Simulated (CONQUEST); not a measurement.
Molecular dynamics, with input and output: CdI$_{2}$ (part 4 of 4)

The same run, continued: CdI$_{2}$ (P1, 6 atoms in the cell); Kohn-Sham DFT of a periodic cell, LDA, PseudoDojo NC LDA, spin-polarised (CONQUEST 1.3); 5×4×3 k-mesh, fermi-dirac of 0.01 eV, collinear spins. The structure derives from an entry of the Crystallography Open Database.

Geometry of the input (Å; fractional positions):
```
4.2440  0.0000  0.0000
0.0000  6.8590  0.0000
0.0000  0.0000  7.3508
I  0.0023  0.7514  0.3328
I  0.5023  0.7514  0.8328
I  0.0032  0.2521  0.6641
I  0.5032  0.2521  0.1641
Cd 0.0047  0.9984  0.0013
Cd 0.5047  0.9984  0.5013
```

## Trajectory as extended XYZ, continued
```
6
Lattice="4.2440 0.0000 0.0000 0.0000 6.8590 0.0000 0.0000 0.0000 7.3508" Properties=species:S:1:pos:R:3:forces:R:3 step=2 time_fs=4.0 energy=-10953.72610 temperature=599.1 pressure_GPa=0.35
I     0.0103    5.1468    2.4503    0.0107  -0.1251  -0.0272
I     2.1289    5.1443    6.1078    0.0106  -0.1434   0.0708
I     0.0086    1.7285    4.8936    0.0055   0.0396  -0.0243
I     2.1395    1.7301    1.1937    0.0033   0.0108   0.0955
Cd    0.0179    6.8467    0.0121    0.0335  -0.0188  -0.0873
Cd    2.1478    0.0079    3.6937   -0.1096  -0.0048  -0.2485
6
Lattice="4.2440 0.0000 0.0000 0.0000 6.8590 0.0000 0.0000 0.0000 7.3508" Properties=species:S:1:pos:R:3:forces:R:3 step=3 time_fs=6.0 energy=-10953.72536 temperature=596.2 pressure_GPa=0.31
I     0.0107    5.1433    2.4522    0.0170  -0.0914  -0.0292
I     2.1274    5.1395    6.1009    0.0085  -0.1331   0.0845
I     0.0060    1.7283    4.8996    0.0152   0.0659  -0.0372
I     2.1414    1.7306    1.1876   -0.0046   0.0059   0.1185
Cd    0.0169    6.8461    0.0135    0.0377  -0.0506  -0.0692
Cd    2.1507    0.0175    3.6981   -0.1154  -0.0507  -0.2819
6
Lattice="4.2440 0.0000 0.0000 0.0000 6.8590 0.0000 0.0000 0.0000 7.3508" Properties=species:S:1:pos:R:3:forces:R:3 step=4 time_fs=8.0 energy=-10953.72362 temperature=592.3 pressure_GPa=0.29
I     0.0110    5.1397    2.4542    0.0261  -0.0410  -0.0127
I     2.1260    5.1346    6.0940    0.0022  -0.1069   0.1020
I     0.0035    1.7282    4.9056    0.0421   0.0942  -0.0332
I     2.1433    1.7312    1.1815   -0.0162   0.0115   0.1392
Cd    0.0160    6.8455    0.0148    0.0346  -0.0742  -0.0604
Cd    2.1536    0.0270    3.7024   -0.0999  -0.0447  -0.2578
6
Lattice="4.2440 0.0000 0.0000 0.0000 6.8590 0.0000 0.0000 0.0000 7.3508" Properties=species:S:1:pos:R:3:forces:R:3 step=5 time_fs=10.0 energy=-10953.72108 temperature=587.3 pressure_GPa=0.26
I     0.0113    5.1362    2.4562    0.0278  -0.0242  -0.0324
I     2.1246    5.1298    6.0871    0.0037  -0.1117   0.1173
I     0.0009    1.7280    4.9116    0.0448   0.1047  -0.0549
I     2.1452    1.7318    1.1754   -0.0179   0.0044   0.1625
Cd    0.0151    6.8449    0.0162    0.0481  -0.1375  -0.0588
Cd    2.1565    0.0365    3.7066   -0.1396  -0.1200  -0.3295
6
Lattice="4.2440 0.0000 0.0000 0.0000 6.8590 0.0000 0.0000 0.0000 7.3508" Properties=species:S:1:pos:R:3:forces:R:3 step=6 time_fs=12.0 energy=-10953.71756 temperature=581.1 pressure_GPa=0.24
I     0.0117    5.1327    2.4581    0.0374   0.0291  -0.0191
I     2.1232    5.1249    6.0803   -0.0033  -0.0828   0.1392
I     4.2424    1.7280    4.9176    0.0700   0.1395  -0.0435
I     2.1471    1.7324    1.1694   -0.0278   0.0073   0.1807
Cd    0.0142    6.8442    0.0175    0.0459  -0.1498  -0.0445
Cd    2.1593    0.0460    3.7107   -0.1263  -0.1063  -0.3105
6
Lattice="4.2440 0.0000 0.0000 0.0000 6.8590 0.0000 0.0000 0.0000 7.3508" Properties=species:S:1:pos:R:3:forces:R:3 step=7 time_fs=14.0 energy=-10953.71322 temperature=573.8 pressure_GPa=0.17
I     0.0120    5.1291    2.4601    0.0368   0.0461  -0.0413
I     2.1218    5.1201    6.0735   -0.0026  -0.0761   0.1608
I     4.2399    1.7279    4.9236    0.0783   0.1466  -0.0645
I     2.1489    1.7331    1.1635   -0.0303   0.0032   0.1989
Cd    0.0133    6.8435    0.0188    0.0590  -0.2155  -0.0409
Cd    2.1621    0.0554    3.7148   -0.1715  -0.1905  -0.3795
6
Lattice="4.2440 0.0000 0.0000 0.0000 6.8590 0.0000 0.0000 0.0000 7.3508" Properties=species:S:1:pos:R:3:forces:R:3 step=8 time_fs=16.0 energy=-10953.70786 temperature=565.4 pressure_GPa=0.14
I     0.0124    5.1257    2.4620    0.0475   0.1049  -0.0323
I     2.1204    5.1152    6.0668   -0.0061  -0.0460   0.1738
I     4.2374    1.7280    4.9296    0.1021   0.1798  -0.0495
I     2.1508    1.7337    1.1576   -0.0417   0.0064   0.2160
Cd    0.0124    6.8427    0.0202    0.0559  -0.2229  -0.0276
Cd    2.1649    0.0648    3.7187   -0.1603  -0.1748  -0.3654
6
Lattice="4.2440 0.0000 0.0000 0.0000 6.8590 0.0000 0.0000 0.0000 7.3508" Properties=species:S:1:pos:R:3:forces:R:3 step=9 time_fs=18.0 energy=-10953.70181 temperature=555.9 pressure_GPa=0.10
I     0.0128    5.1222    2.4640    0.0449   0.1189  -0.0550
I     2.1190    5.1103    6.0601   -0.0099  -0.0447   0.1931
I     4.2350    1.7281    4.9356    0.1048   0.1967  -0.0699
I     2.1526    1.7344    1.1518   -0.0454   0.0040   0.2333
Cd    0.0116    6.8419    0.0215    0.0680  -0.2910  -0.0227
Cd    2.1675    0.0742    3.7225   -0.2108  -0.2643  -0.4359
6
Lattice="4.2440 0.0000 0.0000 0.0000 6.8590 0.0000 0.0000 0.0000 7.3508" Properties=species:S:1:pos:R:3:forces:R:3 step=10 time_fs=20.0 energy=-10953.69472 temperature=545.4 pressure_GPa=0.09
I     0.0132    5.1188    2.4659    0.0476   0.1665  -0.0368
I     2.1176    5.1054    6.0535   -0.0121  -0.0092   0.2106
I     4.2326    1.7282    4.9416    0.1379   0.2354  -0.0703
I     2.1545    1.7350    1.1461   -0.0529   0.0040   0.2496
Cd    0.0108    6.8410    0.0228    0.0676  -0.2957  -0.0121
Cd    2.1701    0.0835    3.7261   -0.2090  -0.2482  -0.4295
6
Lattice="4.2440 0.0000 0.0000 0.0000 6.8590 0.0000 0.0000 0.0000 7.3508" Properties=species:S:1:pos:R:3:forces:R:3 step=11 time_fs=22.0 energy=-10953.68687 temperature=533.7 pressure_GPa=0.01
I     0.0136    5.1155    2.4678    0.0461   0.1787  -0.0584
I     2.1162    5.1005    6.0470   -0.0071  -0.0036   0.2281
I     4.2302    1.7285    4.9475    0.1473   0.2440  -0.0943
I     2.1563    1.7357    1.1405   -0.0547  -0.0092   0.2834
Cd    0.0100    6.8400    0.0241    0.0789  -0.3617  -0.0105
Cd    2.1727    0.0927    3.7296   -0.2555  -0.3322  -0.4940
6
Lattice="4.2440 0.0000 0.0000 0.0000 6.8590 0.0000 0.0000 0.0000 7.3508" Properties=species:S:1:pos:R:3:forces:R:3 step=12 time_fs=24.0 energy=-10953.67826 temperature=521.3 pressure_GPa=0.01
I     0.0140    5.1122    2.4697    0.0540   0.2227  -0.0470
I     2.1147    5.0956    6.0405   -0.0097   0.0318   0.2396
I     4.2279    1.7288    4.9534    0.1745   0.2752  -0.0829
I     2.1581    1.7364    1.1349   -0.0639  -0.0053   0.2993
Cd    0.0092    6.8389    0.0254    0.0787  -0.3630   0.0026
Cd    2.1751    0.1018    3.7329   -0.2551  -0.3039  -0.4843
6
Lattice="4.2440 0.0000 0.0000 0.0000 6.8590 0.0000 0.0000 0.0000 7.3508" Properties=species:S:1:pos:R:3:forces:R:3 step=13 time_fs=26.0 energy=-10953.66928 temperature=508.3 pressure_GPa=-0.06
I     0.0145    5.1090    2.4717    0.0519   0.2327  -0.0708
I     2.1133    5.0908    6.0342   -0.0149   0.0374   0.2514
I     4.2256    1.7293    4.9594    0.1805   0.2805  -0.1062
I     2.1599    1.7371    1.1295   -0.0698  -0.0104   0.3257
Cd    0.0085    6.8377    0.0268    0.0922  -0.4255   0.0047
Cd    2.1775    0.1108    3.7361   -0.2930  -0.3728  -0.5374
6
Lattice="4.2440 0.0000 0.0000 0.0000 6.8590 0.0000 0.0000 0.0000 7.3508" Properties=species:S:1:pos:R:3:forces:R:3 step=14 time_fs=28.0 energy=-10953.65990 temperature=494.9 pressure_GPa=-0.04
I     0.0150    5.1059    2.4735    0.0571   0.2749  -0.0606
I     2.1119    5.0859    6.0279   -0.0200   0.0611   0.2509
I     4.2234    1.7298    4.9652    0.2081   0.3069  -0.0954
I     2.1617    1.7378    1.1241   -0.0795  -0.0027   0.3397
Cd    0.0078    6.8363    0.0281    0.0910  -0.4271   0.0166
Cd    2.1797    0.1197    3.7391   -0.2897  -0.3400  -0.5267
6
Lattice="4.2440 0.0000 0.0000 0.0000 6.8590 0.0000 0.0000 0.0000 7.3508" Properties=species:S:1:pos:R:3:forces:R:3 step=15 time_fs=30.0 energy=-10953.65038 temperature=481.3 pressure_GPa=-0.11
I     0.0154    5.1029    2.4754    0.0555   0.2830  -0.0804
I     2.1105    5.0811    6.0216   -0.0188   0.0749   0.2664
I     4.2212    1.7304    4.9711    0.2194   0.3155  -0.1158
I     2.1634    1.7385    1.1189   -0.0826  -0.0042   0.3571
Cd    0.0071    6.8348    0.0295    0.1041  -0.4814   0.0163
Cd    2.1819    0.1285    3.7419   -0.3267  -0.4049  -0.5733
6
Lattice="4.2440 0.0000 0.0000 0.0000 6.8590 0.0000 0.0000 0.0000 7.3508" Properties=species:S:1:pos:R:3:forces:R:3 step=16 time_fs=32.0 energy=-10953.64053 temperature=467.5 pressure_GPa=-0.09
I     0.0160    5.1000    2.4773    0.0618   0.3207  -0.0719
I     2.1091    5.0764    6.0155   -0.0148   0.0997   0.2719
I     4.2191    1.7312    4.9769    0.2456   0.3474  -0.1138
I     2.1652    1.7393    1.1138   -0.0908  -0.0018   0.3648
Cd    0.0065    6.8331    0.0308    0.1015  -0.4825   0.0252
Cd    2.1840    0.1371    3.7446   -0.3234  -0.3792  -0.5645
6
Lattice="4.2440 0.0000 0.0000 0.0000 6.8590 0.0000 0.0000 0.0000 7.3508" Properties=species:S:1:pos:R:3:forces:R:3 step=17 time_fs=34.0 energy=-10953.63067 temperature=453.5 pressure_GPa=-0.14
I     0.0165    5.0972    2.4791    0.0565   0.3351  -0.0981
I     2.1076    5.0716    6.0095   -0.0153   0.0966   0.2841
I     4.2171    1.7320    4.9827    0.2501   0.3587  -0.1333
I     2.1669    1.7400    1.1088   -0.0950  -0.0034   0.3817
Cd    0.0059    6.8313    0.0322    0.1120  -0.5320   0.0235
Cd    2.1859    0.1457    3.7470   -0.3596  -0.4545  -0.6043
6
Lattice="4.2440 0.0000 0.0000 0.0000 6.8590 0.0000 0.0000 0.0000 7.3508" Properties=species:S:1:pos:R:3:forces:R:3 step=18 time_fs=36.0 energy=-10953.62056 temperature=439.4 pressure_GPa=-0.12
I     0.0170    5.0945    2.4810    0.0593   0.3656  -0.0855
I     2.1062    5.0669    6.0035   -0.0191   0.1264   0.2984
I     4.2152    1.7330    4.9885    0.2747   0.3793  -0.1249
I     2.1686    1.7407    1.1039   -0.1023  -0.0043   0.3904
Cd    0.0053    6.8293    0.0336    0.1106  -0.5325   0.0333
Cd    2.1877    0.1541    3.7492   -0.3577  -0.4348  -0.5936
6
Lattice="4.2440 0.0000 0.0000 0.0000 6.8590 0.0000 0.0000 0.0000 7.3508" Properties=species:S:1:pos:R:3:forces:R:3 step=19 time_fs=38.0 energy=-10953.61045 temperature=425.2 pressure_GPa=-0.20
I     0.0176    5.0919    2.4828    0.0574   0.3714  -0.1043
I     2.1048    5.0623    5.9977   -0.0114   0.1389   0.3147
I     4.2134    1.7341    4.9942    0.2825   0.3873  -0.1473
I     2.1702    1.7415    1.0991   -0.1048  -0.0099   0.4104
Cd    0.0048    6.8272    0.0350    0.1200  -0.5749   0.0316
Cd    2.1894    0.1623    3.7513   -0.3894  -0.5072  -0.6280
6
Lattice="4.2440 0.0000 0.0000 0.0000 6.8590 0.0000 0.0000 0.0000 7.3508" Properties=species:S:1:pos:R:3:forces:R:3 step=20 time_fs=40.0 energy=-10953.60022 temperature=411.0 pressure_GPa=-0.16
I     0.0182    5.0894    2.4845    0.0606   0.3990  -0.0927
I     2.1033    5.0577    5.9920   -0.0135   0.1694   0.3194
I     4.2116    1.7353    4.9999    0.2999   0.4036  -0.1379
I     2.1718    1.7422    1.0945   -0.1125  -0.0054   0.4168
Cd    0.0044    6.8248    0.0364    0.1173  -0.5747   0.0353
Cd    2.1910    0.1704    3.7531   -0.3874  -0.4919  -0.6193
```

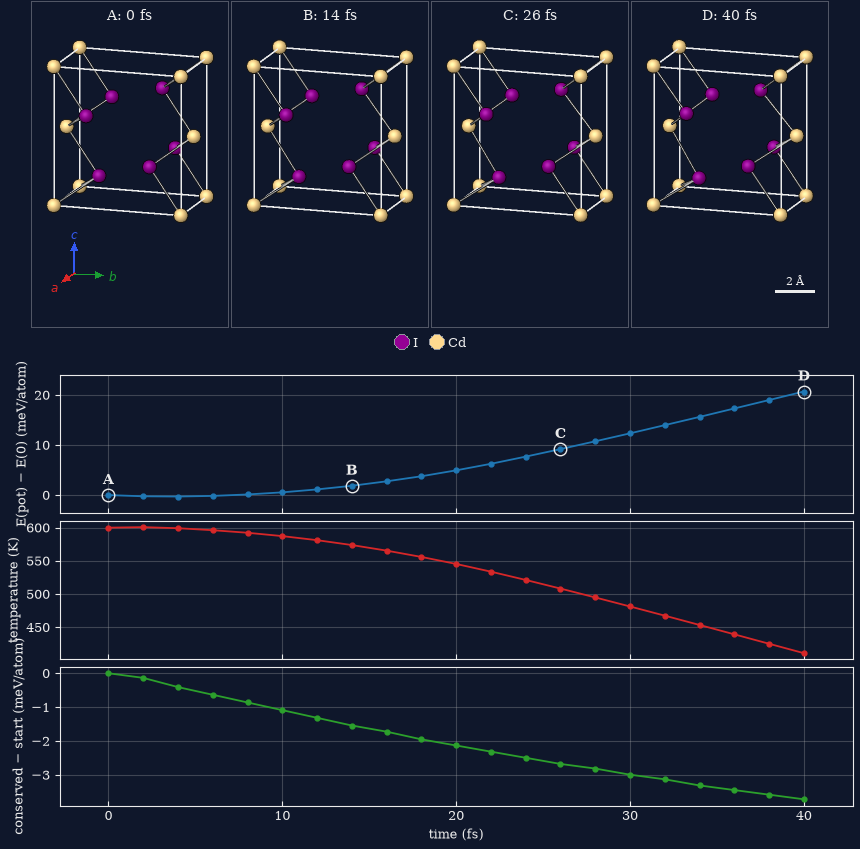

Fig. 1: Frames of the molecular dynamics (ball-and-stick, simulation cell, seen slightly off an axis) above the curves, on which the letters mark them. The trajectory kept here has 21 frames over 40 fs. The temperature starts at 600 K, ranges from 411 to 601 K and averages 480 K over the second half. The potential energy ends 20.7 meV/atom above its first value. The conserved quantity stays within 3.7 meV/atom. With the common drift removed, the root-mean-square displacement is 0.13 Å.

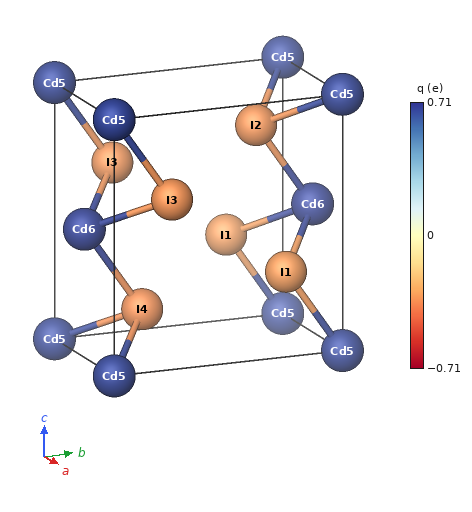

Fig. 2: Mulliken charges, as the colour of each atom (ball-and-stick view of the cell of the calculation, seen slightly off an axis; atoms are numbered from 1 in the order of the input). By element: I −0.34 to −0.32 and Cd +0.66 to +0.67 e.

## Results in brief

- outcome: finished
- mean temperature over the second half: 480 K
- trajectory: 21 frames kept, 40 fs
- space group of the start (tolerance 0.01 Å): P1 (1)
- electrons treated: 68
- potential energy (free energy of the electrons) (last step): −10953.6003 eV
- Fermi energy of the self-consistent step (last step): −6.783 eV
- gap on the k-point mesh (last step): 1.64 eV
- net moment of the cell (last step): 0.00 μB
- final volume (last step): 213.98 Å³

## Notes

Settings chosen away from the usual ones: General.NeutralAtom set to F. Points of doubt noted for this run: output prints bohr positions as angstrom; small atomic basis. So short a trajectory is not equilibrated.

Hardware used: one thread of Intel Xeon Platinum 8259CL (Skylake/Cascade Lake). The host was shared with other jobs.
